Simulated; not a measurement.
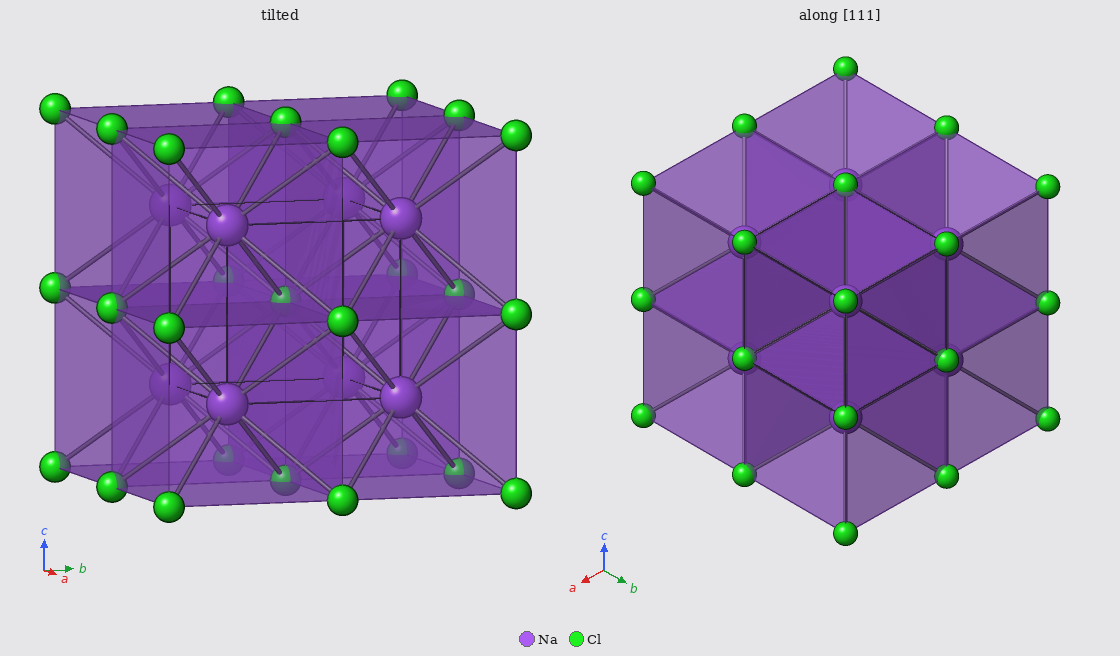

Polyhedral representation of a periodic structure, projected slightly off an axis and along [111]. The outline marks the unit cell. Some neighbours outside the box are added.

What can be read from this drawing?

Formula: NaCl. Strictly the space group is P4/mmm (No. 123, within 0.01 Å). It is a distorted form of a primitive cubic structure, space group Pm-3m (No. 221) within 0.25 Å: caesium chloride (CsCl, B2) type. With Z = 1, the cell contains 1 Na, 1 Cl. The polyhedra are NaCl8 cubes; they share corners, edges and faces. Na is coordinated by eight Cl in a cubic arrangement. Cl is linked to eight Na in a cubic arrangement. The bonds build a three-dimensional framework.

The initial geometry was a structure listed in the Materials Project. The cell was then strained or its atoms displaced on purpose. The program was used for an electronic-structure calculation on it.

Cost: the PBEsol single point behind this (2 atoms in its input) took 1.5 s (wall time) on one thread (processor not recorded). The program was a development build.
